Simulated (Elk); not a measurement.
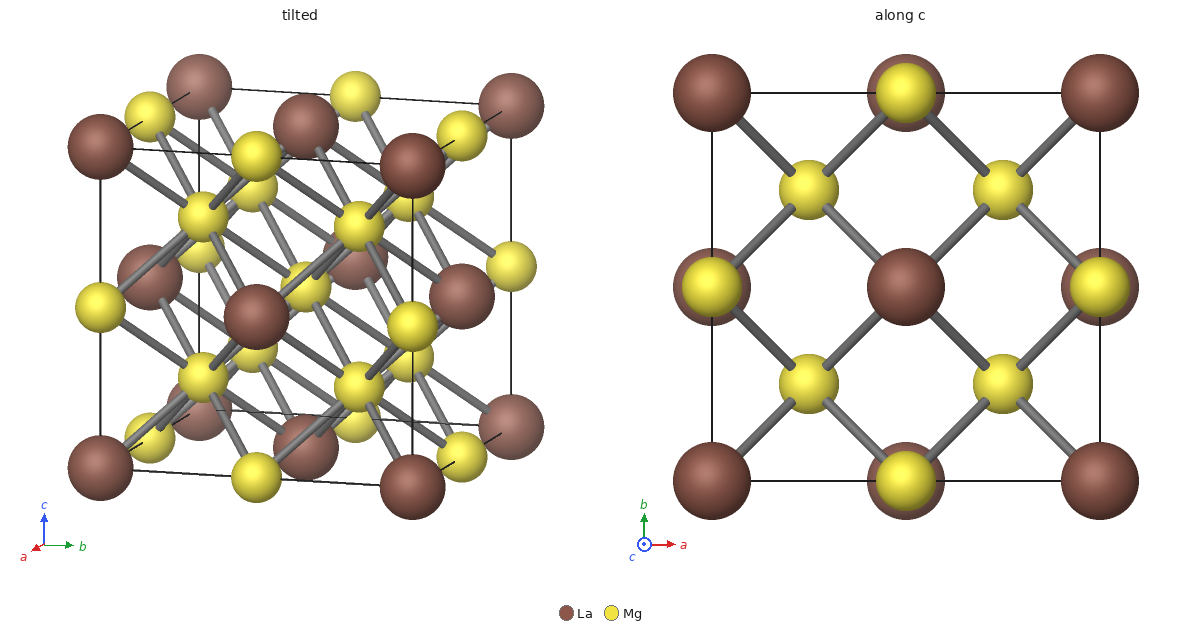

An orthographic ball-and-stick view of the structure, slightly off an axis and along the c axis. The outline marks the conventional unit cell.

Sticks mark La–Mg up to 3.66 Å, Mg–Mg up to 3.44 Å (cut-off distances).

Question: Count the atoms and give the formula.

Answer: LaMg3. The cell holds 4 La, 12 Mg, counting shared atoms by their share.

Question: State the space group and its number.

Answer: Fm-3m (No. 225), with La on 4a, Mg on 4b and Mg on 8c.

Question: Name the structure type.

Answer: D0₃ (BiF₃ or Fe₃Al type).

Question: How far does the bonding extend?

Answer: The bonds build a three-dimensional framework.

Provenance: a structure as deposited in the Crystallography Open Database. The cell was then strained or its atoms displaced on purpose. A calculation with Elk used it as input.

Run time: the Elk run behind this (4 atoms in its input) took 56 s (wall time) on one thread of Arm Neoverse N1. Command: `OMP_NUM_THREADS=1 elk`. The host was shared with other jobs.
